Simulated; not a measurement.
# Nudged elastic band of LiAl₄Ga₄N₈ (charge +1) (part 2 of 2)

The same run, continued: LiAl₄Ga₄N₈ (defect cell, 17 atoms in the cell, total charge +1); DFT PBE, scalar-relativistic, plane waves, PAW, no spin polarisation; cutoff 420 eV, 3×3×3 k-mesh, Gaussian smearing of 0.02 eV. The structure derives from a Materials Project entry. It belongs to a series of runs on one base structure; here: climbing-image band for the jump of Li by 3.13 A.

Geometry of the input (Å; fractional positions):
```
3.1683  -3.1683  4.4631
-3.1683  -3.1683  -4.4631
3.1683  3.1683  -4.4631
Al 0.4982  -0.0000  0.0001
Al 0.0018  0.0000  0.5036
Al 0.0126  0.5064  0.0208
Al 0.4874  0.5064  0.4957
Ga 0.0156  0.5074  0.4937
Ga 0.4973  0.4954  -0.0001
Ga 0.4845  0.9763  0.4937
Ga 0.0027  1.0008  -0.0001
N  0.7502  0.1341  0.8778
N  0.2581  0.1341  0.3857
N  0.2419  0.6257  0.8778
N  0.7498  0.6257  0.3857
N  0.2500  0.1182  0.8700
N  0.7500  0.1221  0.3739
N  0.7500  0.6147  0.8665
N  0.2500  0.6179  0.3697
Li 0.7500  0.3709  0.6227
```

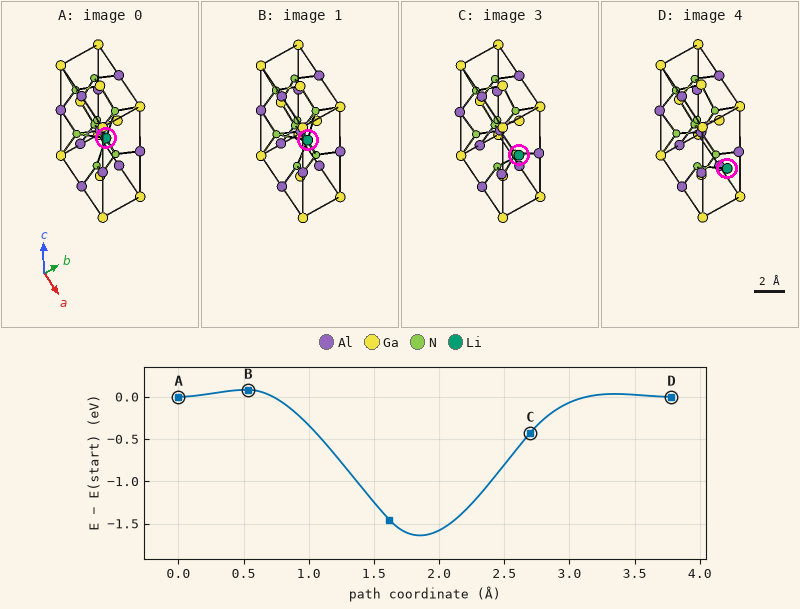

**Figure 1.** Images of the last band (counted from 0; ball-and-stick, simulation cell, seen slightly off an axis), with the moving atom and its periodic copies ringed, above the energy along the path; the line is a cubic interpolation that uses the forces. The highest image is number 1, 0.083 eV above the start and 0.083 eV above the end (the climbing image); start and end have the same energy. The path is 3.78 Å long, and Li17 moves most (3.13 Å). The band converged in 11 iterations.

```
WARN: NEB end point (image 4): the path dips 1.452147 eV below it before the top, so the barrier from the dip is that much higher. The path crosses a lower well, or the end point is a saddle point, which neb.relax_end_points tests for
SCF converged after 7 iterations
Free energy (F): -20580.777215 eV
Harris-Foulkes:  -20580.777215 eV  (|F-HF|=9.80e-9)
Internal energy: -20580.777215 eV  (E = F + TS)
E sigma→0 (E₀):  -20580.777215 eV
Fermi energy:    9.723258 eV
--- Per-component energies (eV) ---
  E_band       = -68.956419
  E_kinetic    = 1635.271054
  E_local      = -9987.121442  (includes V_loc(G=0)·N_el)
  E_nonlocal   = 2082.515815
  E_hartree    = 4511.606112
  E_xc         = -925.052893
  E_vxc        = -971.623815  (∫ρ·V_xc dr)
  E_paw        = -10880.132959  (= ΣΔE_a)
  E_vpaw       = -1851.212730  (= ΣTr[D̂ρ^β])
  E_aug_tail   = 0.000430  (compensation charges beyond the density's cutoff)
  E_ewald      = -7017.863333
  E_smearing   = -0.000000  (= −TS)
  E_closure    = -0.000000  (closes the sum)
  E_deformation_potential = 18.098756  (in the stress; not in F)
  Σ components = -20580.777215   (vs F -20580.777215, Δ=0.00e0)
--- Forces (eV/Å), atoms counted from 1 ---
  atom   1  Al    -0.01589149    -0.01841867     0.02324093
  atom   2  Al     0.01885488    -0.01408386     0.01872612
  atom   3  Al    -0.03038043     0.01138318    -0.00239055
  atom   4  Al     0.01847372     0.00823859    -0.00259998
  atom   5  Ga     0.00347677    -0.02359712    -0.00433852
  atom   6  Ga    -0.00002676    -0.00998370     0.01059371
  atom   7  Ga    -0.00592525    -0.00823351    -0.00716461
  atom   8  Ga    -0.00250464     0.01077483    -0.00233070
  atom   9  N     -0.00376297    -0.00699842    -0.00452798
  atom  10  N     -0.00653533     0.00579750    -0.00314123
  atom  11  N      0.00209427     0.00248432    -0.00116844
  atom  12  N     -0.00152891     0.00074799     0.00050785
  atom  13  N      0.00482179     0.00066959    -0.00254556
  atom  14  N     -0.00415158     0.00710057     0.00492330
  atom  15  N      0.00020496    -0.00036680    -0.01358269
  atom  16  N      0.00126812     0.01234814    -0.00289746
  atom  17  Li     0.02152700     0.02213584    -0.01129213
  max |Σ_I F_I| component: 1.41e-5 eV/Å
--- Band table (eV; the first three rows and the last of 14) ---
  k-point 0: bands = ["-36.7570", "-7.3427", "-6.3500", "-5.8809", "-5.7962", "-5.6444", "-5.5362", "-5.4552", "-5.3641", "-5.0837", "-4.9861", "-4.8937", "-4.8751", "-4.8090", "-4.6246", "-4.6192", "-4.5535", "-4.3060", "-4.2573", "-4.2420", "-4.1809", "-4.1627", "-4.0208", "-3.8224", "-3.6631", "-3.3750", "-3.2341", "-3.1643", "-3.0209", "1.5526", "1.7072", "2.1895", "2.4858", "2.4923", "3.0395", "3.4662", "5.7462", "5.7516", "5.8550", "6.2521", "6.2816", "6.3350", "7.2949", "7.3981", "7.4830", "7.5887", "7.6234", "7.7148", "7.9196", "7.9604", "8.2760", "8.4278", "8.4597", "10.9868", "11.5914", "11.6702", "12.3545", "13.1370", "13.2788", "14.4117", "14.5430", "14.5732", "15.7050", "16.5654", "17.2155", "17.3315", "17.5699", "17.7865", "17.8183", "18.0032"]
  k-point 1: bands = ["-36.7570", "-7.2295", "-6.2207", "-5.9601", "-5.7401", "-5.6568", "-5.5274", "-5.4869", "-5.3926", "-5.0830", "-4.9765", "-4.9012", "-4.8752", "-4.8096", "-4.6846", "-4.6513", "-4.5003", "-4.3073", "-4.3064", "-4.2613", "-4.2069", "-4.1841", "-4.1639", "-3.7301", "-3.7033", "-3.5114", "-3.3776", "-3.3428", "-3.0747", "2.0630", "2.2623", "2.9001", "2.9421", "3.3433", "3.4591", "3.8346", "5.2065", "5.2796", "5.5080", "6.2144", "6.2198", "6.3147", "6.5053", "6.5500", "6.6228", "6.6460", "7.0858", "7.1270", "7.4232", "7.7647", "7.8237", "8.2320", "8.2829", "12.3502", "12.7631", "12.7859", "13.1263", "13.6142", "14.2274", "14.5962", "15.2099", "15.4921", "15.8924", "15.9996", "16.4283", "16.8877", "17.4905", "17.9620", "18.2590", "18.4213"]
  k-point 2: bands = ["-36.7570", "-7.2299", "-6.2155", "-5.8485", "-5.7999", "-5.6906", "-5.6038", "-5.4450", "-5.3770", "-5.0348", "-4.9738", "-4.8936", "-4.8870", "-4.8239", "-4.7535", "-4.6129", "-4.5824", "-4.3097", "-4.2353", "-4.2271", "-4.2059", "-4.1868", "-4.1233", "-3.9546", "-3.7080", "-3.3798", "-3.3286", "-3.2581", "-3.1925", "2.1376", "2.4559", "2.7328", "2.9547", "3.1886", "3.6739", "3.7750", "5.1112", "5.3707", "5.5258", "6.1434", "6.1790", "6.2485", "6.4609", "6.5443", "6.5751", "6.6492", "7.1011", "7.2390", "7.2966", "7.8100", "7.9069", "8.1867", "8.2534", "12.3796", "12.7652", "12.8850", "13.0694", "13.5984", "14.2718", "14.7878", "15.0533", "15.4681", "15.8312", "16.0725", "16.5735", "17.0626", "17.5068", "17.8136", "18.3909", "18.5229"]
  k-point 13: bands = ["-36.7570", "-7.1874", "-6.1877", "-5.8535", "-5.7377", "-5.6869", "-5.5767", "-5.5045", "-5.4370", "-5.0848", "-4.9838", "-4.9009", "-4.8769", "-4.8132", "-4.6428", "-4.6315", "-4.5532", "-4.3364", "-4.3067", "-4.2538", "-4.1919", "-4.1684", "-4.1632", "-3.8457", "-3.7545", "-3.7262", "-3.5674", "-3.0589", "-3.0123", "2.3980", "2.6791", "3.0727", "3.1379", "3.4542", "3.8652", "4.0707", "4.8969", "5.1704", "5.3642", "5.5424", "6.0770", "6.1944", "6.2282", "6.3031", "6.4482", "6.5543", "6.6688", "7.3543", "7.4446", "7.5212", "7.8337", "7.8703", "7.9979", "12.6761", "13.0972", "13.5396", "13.7579", "14.4469", "14.6851", "15.0735", "15.2510", "15.9212", "16.1453", "16.1806", "16.3407", "16.3646", "17.0600", "17.7479", "18.1894", "18.6278"]
this run last wrote the band of iteration 11 to [file]
--- NEB band (5 images, 11 band iterations, 278 SCF iterations) ---
  forward barrier  = 0.082552 eV
  backward barrier = 0.082552 eV
  lagrangian_above_aufbau_ev (what the smearing adds, to first order; not taken off the barriers): saddle image -0.000000 eV, end points -0.000000 and -0.000000 eV
  climbing image's point = of an order that was not read
  energies are F+E_penalty+E_count in eV, relative to image 0
  image     s (Å)  Δ vs image 0  max|band force component| (eV/Å)
      0    0.0000      0.000000                                 —
  *   1    0.5346      0.082552                          2.968e-2
      2    1.6166     -1.452147                          3.009e-2
      3    2.6986     -0.426835                          8.232e-3
      4    3.7807     -0.000000                                 —
  climbing-image geometry (image 1):
  cell:  # Å, volume = 179.2033 Å³
    - [3.1682734788, -3.1682734788, 4.4631407532]
    - [-3.1682734788, -3.1682734788, -4.4631407532]
    - [3.1682734788, 3.1682734788, -4.4631407532]
  atoms:
    - { symbol: Al, position: [0.5004905379342758, 0.0035608713688997373, -0.0019062686035711818] }
    - { symbol: Al, position: [0.0021597088251301966, 0.004336049006473969, 0.500373364134928] }
    - { symbol: Al, position: [0.019341706713795648, 0.5151102530016465, 0.02756953414728308] }
    - { symbol: Al, position: [0.5113955818940332, 0.4990149323295201, 0.5038176528746805] }
    - { symbol: Ga, position: [0.019316157862975712, 0.5186002158893654, 0.48278956979636456] }
    - { symbol: Ga, position: [0.498662983654816, 0.4994572253389893, -0.0039039722350433723] }
    - { symbol: Ga, position: [0.470897181763155, 0.9701318556035132, 0.4839100919784934] }
    - { symbol: Ga, position: [0.0033366390525413347, 1.0039067326752376, -0.0036261460895846698] }
    - { symbol: N, position: [0.7525326462438365, 0.13721386415268422, 0.875207740075993] }
    - { symbol: N, position: [0.2546566031798081, 0.1293785332619465, 0.3804407322136072] }
    - { symbol: N, position: [0.24408742113932536, 0.6289300763391542, 0.8746736435202093] }
    - { symbol: N, position: [0.7573209504929177, 0.6320972510301688, 0.38014049713770226] }
    - { symbol: N, position: [0.2514238129413736, 0.12187203698781715, 0.8669304920761697] }
    - { symbol: N, position: [0.7517463416726762, 0.1265000120327943, 0.3719885304080234] }
    - { symbol: N, position: [0.7596476753582322, 0.6199240248803815, 0.8730513043139281] }
    - { symbol: N, position: [0.26816051092604976, 0.6134965030809711, 0.37482899306017525] }
    - { symbol: Li, position: [0.8176123842200573, 0.3420051746454364, 0.6525619867406411] }
```

## The last band as extended XYZ (Å, eV, eV/Å)
```
17
Lattice="3.1683 -3.1683 4.4631 -3.1683 -3.1683 -4.4631 3.1683 3.1683 -4.4631" Properties=species:S:1:pos:R:3:forces:R:3 image=0 energy=-20580.85977
Al    1.5787   -1.5783    2.2234    0.0002   0.0001   0.0024
Al    1.6012    1.5899   -2.2398   -0.0005   0.0001   0.0024
Al   -1.4988   -1.5783   -2.2968    0.0013   0.0000  -0.0037
Al    1.5104   -1.5783   -2.2969   -0.0015   0.0002  -0.0036
Ga    0.0058   -0.0928   -4.3985   -0.0005  -0.0021  -0.0054
Ga    0.0058   -3.1451    0.0088   -0.0002  -0.0024  -0.0028
Ga    0.0058   -3.0640   -4.3985   -0.0002   0.0025  -0.0059
Ga   -3.1624   -3.1798   -4.4543   -0.0003   0.0023  -0.0028
N     4.7332   -0.0205   -1.1677    0.0027   0.0030   0.0025
N     1.6151   -0.0205   -1.1678   -0.0028   0.0024   0.0029
N     1.5648    0.0321   -5.6308    0.0034  -0.0030   0.0019
N     1.6150   -3.1361   -1.1678   -0.0027  -0.0032   0.0027
N     3.1741    1.5900   -3.2947    0.0005   0.0001  -0.0004
N     3.1740   -1.5784    1.1337    0.0002   0.0001  -0.0014
N     3.1741   -1.5783   -3.2633   -0.0001   0.0000   0.0051
N     0.0057   -1.5784   -3.2919    0.0001   0.0000   0.0018
Li    3.1739   -1.5784   -1.0875    0.0003   0.0001   0.0043
17
Lattice="3.1683 -3.1683 4.4631 -3.1683 -3.1683 -4.4631 3.1683 3.1683 -4.4631" Properties=species:S:1:pos:R:3:forces:R:3 image=1 energy=-20580.77721
Al    1.5684   -1.6030    2.2264   -0.0159  -0.0184   0.0232
Al    1.5784    1.5647   -2.2429    0.0189  -0.0141   0.0187
Al   -1.4834   -1.6059   -2.3357   -0.0304   0.0114  -0.0024
Al    1.6355   -1.6050   -2.1934    0.0185   0.0082  -0.0026
Ga   -0.0523   -0.1747   -4.3831    0.0035  -0.0236  -0.0043
Ga   -0.0149   -3.1747    0.0139    0.0000  -0.0100   0.0106
Ga   -0.0486   -3.0324   -4.3879   -0.0059  -0.0082  -0.0072
Ga   -3.1816   -3.2027   -4.4495   -0.0025   0.0108  -0.0023
N     4.7224   -0.0461   -1.1599   -0.0038  -0.0070  -0.0045
N     1.6023   -0.0114   -1.1388   -0.0065   0.0058  -0.0031
N     1.5519    0.0052   -5.6214    0.0021   0.0025  -0.0012
N     1.6011   -3.1977   -1.1377   -0.0015   0.0007   0.0005
N     3.1571    1.5640   -3.2910    0.0048   0.0007  -0.0025
N     3.1595   -1.6040    1.1303   -0.0042   0.0071   0.0049
N     3.2087   -1.6048   -3.2729    0.0002  -0.0004  -0.0136
N     0.0934   -1.6058   -3.2142    0.0013   0.0123  -0.0029
Li    3.5743   -1.6065   -0.7898    0.0215   0.0221  -0.0113
17
Lattice="3.1683 -3.1683 4.4631 -3.1683 -3.1683 -4.4631 3.1683 3.1683 -4.4631" Properties=species:S:1:pos:R:3:forces:R:3 image=2 energy=-20582.31191
Al    1.5437   -1.6229    2.2278   -0.0906   0.0326  -0.0701
Al    1.5496    1.5220   -2.1836   -0.0725   0.0774   0.0969
Al   -1.5734   -1.6301   -2.3434   -0.1877   0.0402   0.0244
Al    1.6261   -1.6621   -2.1660   -0.1173   0.0687  -0.1171
Ga   -0.0747   -0.1409   -4.4206   -0.1485   0.1176  -0.1787
Ga   -0.0140   -3.2466    0.0172    0.0768  -0.0717  -0.1066
Ga   -0.1048   -3.1029   -4.4338   -0.0436  -0.1093  -0.1422
Ga   -3.1689   -3.1887   -4.4587   -0.0534   0.0707  -0.0768
N     4.7078   -0.0539   -1.1735   -0.0347   0.0559  -0.0644
N     1.5589   -0.0538   -1.1475   -0.0971   0.0383  -0.0860
N     1.5423   -0.0160   -5.6240   -0.0360   0.0143  -0.0408
N     1.5642   -3.2540   -1.1233   -0.0987   0.0905  -0.1282
N     3.0953    1.5370   -3.3121   -0.0777   0.0176  -0.0621
N     3.1445   -1.6235    1.1528   -0.0340   0.0178  -0.0159
N     3.1607   -1.6419   -3.2918   -0.1080   0.0319  -0.1009
N     0.0501   -1.6341   -3.2347   -0.1719   0.0324  -0.1460
Li    4.4611   -1.5736   -0.1900    1.2948  -0.5248   1.2147
17
Lattice="3.1683 -3.1683 4.4631 -3.1683 -3.1683 -4.4631 3.1683 3.1683 -4.4631" Properties=species:S:1:pos:R:3:forces:R:3 image=3 energy=-20581.28660
Al    1.5661   -1.6173    2.2369    0.0073  -0.0754   0.0596
Al    1.5665    1.6057   -2.0893    0.0030  -0.1359   0.1984
Al   -1.6017   -1.6119   -2.2292    0.0019  -0.1091   0.0519
Al    1.5667   -1.5571   -2.2596    0.0012   0.1558  -0.1110
Ga   -0.1564   -0.1139   -4.4942   -0.0724  -0.2427   0.1146
Ga    0.1210   -3.2829   -0.0321    0.0745  -0.2378   0.1217
Ga   -0.0128   -3.1968   -4.4636   -0.0212  -0.0900   0.0724
Ga   -3.1905   -3.1971   -4.4637    0.0220  -0.0882   0.0731
N     4.7350   -0.0366   -1.1618   -0.0019  -0.1014   0.0669
N     1.5666   -0.0109   -1.1510    0.0005  -0.0563   0.1428
N     1.5669   -0.0344   -5.5997   -0.0056  -0.0944   0.0505
N     1.5669   -3.1296   -1.2137   -0.0016   0.0301  -0.0203
N     3.1290    1.5319   -3.2868    0.0029  -0.0866   0.0668
N     3.1727   -1.6362    1.1765   -0.0104  -0.0848   0.0685
N     3.1615   -1.6150   -3.3000    0.0642  -0.1362   0.0478
N    -0.0280   -1.6148   -3.2999   -0.0672  -0.1358   0.0492
Li    4.7349   -2.3144    0.4689    0.0026   1.4886  -1.0533
17
Lattice="3.1683 -3.1683 4.4631 -3.1683 -3.1683 -4.4631 3.1683 3.1683 -4.4631" Properties=species:S:1:pos:R:3:forces:R:3 image=4 energy=-20580.85977
Al    1.5899   -1.6012    2.2398    0.0001   0.0005  -0.0024
Al    1.5899    1.6579   -2.1662    0.0002   0.0015   0.0036
Al   -1.5783   -1.5787   -2.2234    0.0001  -0.0002  -0.0024
Al    1.5899   -1.6695   -2.1663    0.0000  -0.0013   0.0037
Ga   -0.0928   -0.0058   -4.5278   -0.0021   0.0005   0.0054
Ga    0.1042   -3.1741   -0.0647    0.0025   0.0002   0.0059
Ga    0.0232   -3.1741   -4.4720   -0.0024   0.0002   0.0028
Ga   -3.1798   -3.1742   -4.4719    0.0023   0.0003   0.0028
N     4.7582   -0.0058   -1.1684    0.0001  -0.0005   0.0004
N     1.5899   -0.0058   -1.1998    0.0000   0.0001  -0.0051
N     1.5899   -0.0058   -5.5968    0.0001  -0.0002   0.0014
N     1.5899   -3.1740   -1.1712    0.0000  -0.0001  -0.0018
N     3.1478    1.5532   -3.2953    0.0024   0.0028  -0.0029
N     3.2005   -1.6150    1.1678   -0.0032   0.0027  -0.0027
N     3.1477   -1.5649   -3.2954    0.0030  -0.0027  -0.0025
N     0.0321   -1.5648   -3.2954   -0.0030  -0.0034  -0.0019
Li    4.7581   -3.1739    1.0875    0.0001  -0.0003  -0.0043
```

Time and hardware: the PBE path search behind this (17 atoms in its input) took 3.5 min of wall time on 4 threads of AMD EPYC 7R43 (Zen 3), with a peak memory of 1.2 GiB. Launch command: `dft run input.yaml --threads 4 --pin off --max-ram 8192MiB --backend cpu --events-out ev --progress --plain --runs-dir out`. The host was shared, and the program was a development build.
